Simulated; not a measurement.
**WS2: density, localisation and related maps**

Input

```
crystal:
  lattice:
    - [3.1598870963, 0.0, 0.0]
    - [0.0, 5.473084997, 0.0]
    - [0.0, 0.0, 16.939849142]
  atoms:
    - { symbol: W, position: [-0.0061711066, 0.3333333333, 0.0] }
    - { symbol: W, position: [0.5061711066, 0.8333333333, 0.0] }
    - { symbol: S, position: [0.4942715091, 0.1666666667, 0.9069649216] }
    - { symbol: S, position: [0.0057284909, 0.6666666667, 0.9069649216] }
    - { symbol: S, position: [0.4942715091, 0.1666666667, 0.0930350784] }
    - { symbol: S, position: [0.0057284909, 0.6666666667, 0.0930350784] }
basis:
  ecutwfc: 420
kpoints:
  mp_grid: { grid: [8, 6, 2] }
hamiltonian:
  xc: pbe
  pseudopotentials: { kind: paw, paw: { folder: soft_1 } }
  dispersion: d3bj
scf:
  occupations: { method: gaussian, width: 0.05 }
output:
  forces: true
  stress: true
  eigenvalues: true
  write_density: true
  write_potential: true
  elf: true
  volumetric_format: npy
```

Launched as:

```sh
dft run input.yaml --threads 2 --pin off --max-ram 4096MiB --backend cpu --events-out ev --progress --plain --runs-dir out
```

Below, planes, directions and counts refer to the conventional cell (a = 16.94 Å, b = 3.16 Å, c = 5.47 Å, α = 90.00°, β = 90.00°, γ = 90.00°).

Space group Pmc2₁; a point of a scan over the structure, not its minimum; a cell that goes back to a database of computed crystals (as listed there, or changed since), not necessarily the ambient phase; PAW files of the earlier set (soft_1).

Theory: DFT PBE+D3(BJ), scalar-relativistic, plane waves, PAW.

The density is the valence pseudo-density of a PAW calculation; it isn't the true density close to the nuclei.

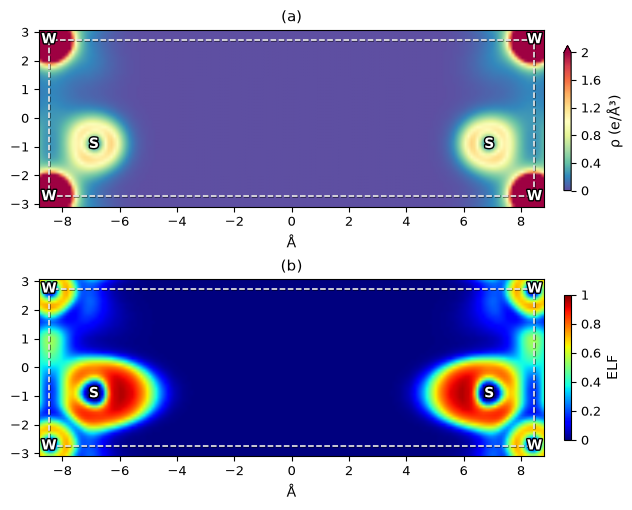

Figure 1. (a) valence charge density (pseudo); (b) electron localisation function on the (010) plane of the conventional cell.

> Interpret the plot.

The plane passes through W and S nuclei. W–S (2.41 Å): ρ at the midpoint is about 0.63 e/Å³; the ELF peaks at about 0.85 in the valence shell of S, 0.8 Å from its nucleus, and is about 0.50 at the midpoint. The density dies away to nearly zero in the voids. The features right at W lie inside the PAW spheres, where the map follows smoothed inner orbitals and isn't to be read closely.

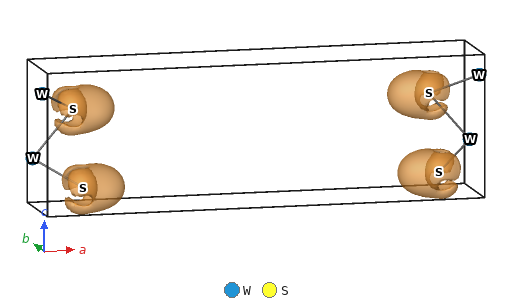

Figure 2. Isosurface of the electron localisation function at 0.8 (orange), seen slightly off an axis. Core shells and regions of very low density are left out. Sticks mark near contacts.

> What do the ELF domains correspond to?

At this value the surface marks out four regions wrapped around S (the valence shell of each), counted in one cell of 6 atoms. Any copies at cell faces, edges or corners count once.

> Does the calculation make it a metal, or give it a gap?

It is gapped, with a Kohn–Sham gap of 2.0 eV on the k-point mesh (the band edges may lie off the mesh, which would make the gap smaller).

Cost: the PBE+D3(BJ) single point behind this (6 atoms in its input) took 36 s on 2 threads of Arm Neoverse N1, with a peak memory of 0.61 GiB. The host was shared with other jobs. The program was a development build.
